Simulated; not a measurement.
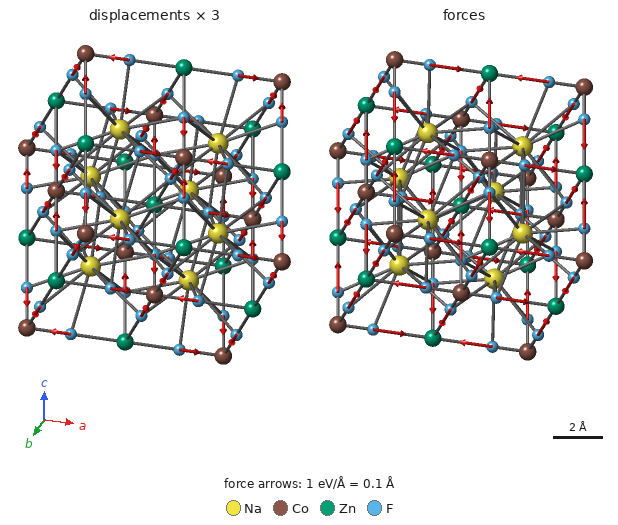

Left: a symmetric starting cell of Na2ZnCoF6 (made from another compound by putting Zn in place of Hg), with red arrows for the displacements applied to it (without the part that the change of the cell carries along). Right: the displaced structure with the computed forces. Besides, all lengths are scaled by −3.4 % (volume −9.9 %). The picture is a ball-and-stick view of the conventional cell (4 times the calculation's cell), seen from a free direction. Lengths and directions refer to the drawn axes.

Theory: DFT PBEsol, scalar-relativistic, plane waves, PAW. Settings: plane-wave cutoff 420 eV; k-point mesh 8 × 8 × 8; occupations gaussian; smearing width 0.1 eV; collinear spin.

Describe the distortion and the response.

Answer. The F atoms are displaced by 0.31 Å relative to the cell. No relaxation follows. The starting cell wasn't computed here and needn't be at equilibrium, so the pressure needn't be due to the change alone. Near-neighbour distances before and after: Co–F 1.893 → 1.518 Å, F–Zn 2.343 → 2.573 Å, F–Na 3.004 → 2.940 Å. The space group stays Fm-3m (No. 225). The pressure is 49.7 GPa (not all of it need come from the change, since the unchanged cell can be under pressure at this level too). The largest forces, 14 eV/Å, act on 6 F atoms of the calculation's cell. The forces point straight back along the displacements (cosine −1.00).

Run time: the PBEsol single point behind this (10 atoms in its input) needed 46 s of wall time on 2 threads of AMD EPYC (Zen 3), with a peak memory of 0.69 GiB. Launch command: `dft run input.yaml --threads 2 --pin off --max-ram 3584MiB --backend cpu --events-out ev --progress --plain --runs-dir out`. The host was shared with other jobs. The program was a development build.
